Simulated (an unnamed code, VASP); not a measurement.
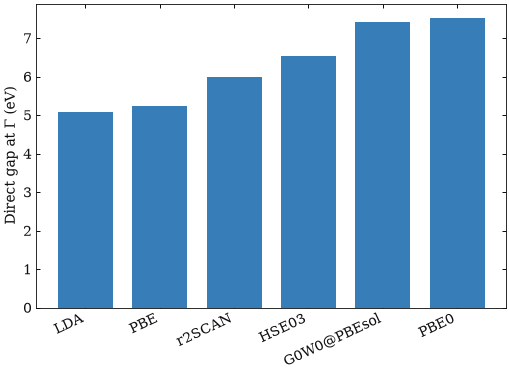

Direct gap at Γ, by several methods on one cell of cubic antiperovskite-type Li₃OCl, space group Pm-3m, 5 atoms in the cell; cubic a = 3.908 Å. All runs are without spin-orbit coupling and carry no moments. The smallest gap is indirect or lies off these points.

How do the methods rank at Γ?

From low to high: LDA 5.09, PBE 5.24, r2SCAN 5.99, HSE03 6.54, G0W0@PBEsol 7.43, PBE0 7.52 eV. Too close to rank are G0W0@PBEsol against PBE0 (different potentials and cutoffs).

```
     method      program  Γ (eV)
        LDA  unnamed LAPW    5.09
        PBE      unnamed    5.24
     r2SCAN  unnamed LAPW    5.99
      HSE03         VASP    6.54
G0W0@PBEsol         VASP    7.43
       PBE0         VASP    7.52
```

Settings. LDA: all-electron LAPW, 7×7×7 k mesh, Fermi-Dirac smearing of 0.05 eV (unnamed code). PBE: unnamed-code PAW, 7×7×7 k mesh, 420 eV cutoff, Fermi-Dirac smearing of 0.05 eV (unnamed code). r2SCAN: all-electron LAPW, 7×7×7 k mesh, Fermi-Dirac smearing of 0.05 eV (unnamed code). HSE03: VASP PAW PBE potentials, release 64 (Cl, O, Li_sv), 4×4×4 k mesh, 520 eV cutoff, Gaussian smearing of 0.02 eV (VASP 6.6.1). G0W0@PBEsol: PBEsol, VASP PAW PBE potentials, release 64 (Cl_GW, O_GW, Li_GW), 4×4×4 k mesh, 500 eV cutoff, Gaussian smearing of 0.01 eV (VASP 6.6.1), G0W0 with GW iterations 1, cutoff of the response function 150 eV, frequency points 50 and empty bands 249. PBE0: VASP PAW PBE potentials, release 64 (Cl, O, Li_sv), 4×4×4 k mesh, 520 eV cutoff, Gaussian smearing of 0.02 eV (VASP).

These are six of the 9 methods that were run on this cell. Runs that lie over 0.07 eV from the median of the programs for their method weren't drawn. The runs come from different programs and meshes, which adds differences of its own. The cell comes from a database of computed structures, and whether it is the stable form of this composition wasn't checked. LDA, GGA and most meta-GGA functionals understate gaps. HSE03, G0W0@PBEsol and PBE0: the PAW data sets were made with another functional. HSE03 and PBE0: the k mesh is thin for exact exchange. G0W0@PBEsol: bands, screening cutoff and mesh are small and nothing is extrapolated, so the quasiparticle values aren't converged. Over all k points computed the smallest gap is 4.58 eV in LDA, 4.76 eV in PBE (mesh alone), 5.49 eV in r2SCAN, 6.04 eV in HSE03, 6.92 eV in G0W0@PBEsol (mesh alone) and 7.01 eV in PBE0, and a mesh with an odd division can miss a smaller one. The GW values are at finite bands, cutoffs and mesh, short of the basis limit.

Wall times: PBE single point in the unnamed code, 0.3 s on 2 threads; LDA band structure in the unnamed code, 2.1 s on 4 threads; r2SCAN band structure in the unnamed code, 2.8 s on 4 threads. Between them, the runs used 2 to 4 threads or MPI ranks of various AMD EPYC and Intel Xeon processors. The times give a sense of scale, and aren't a controlled comparison. The hosts were shared, so the times are rough. The unnamed code was a development build.
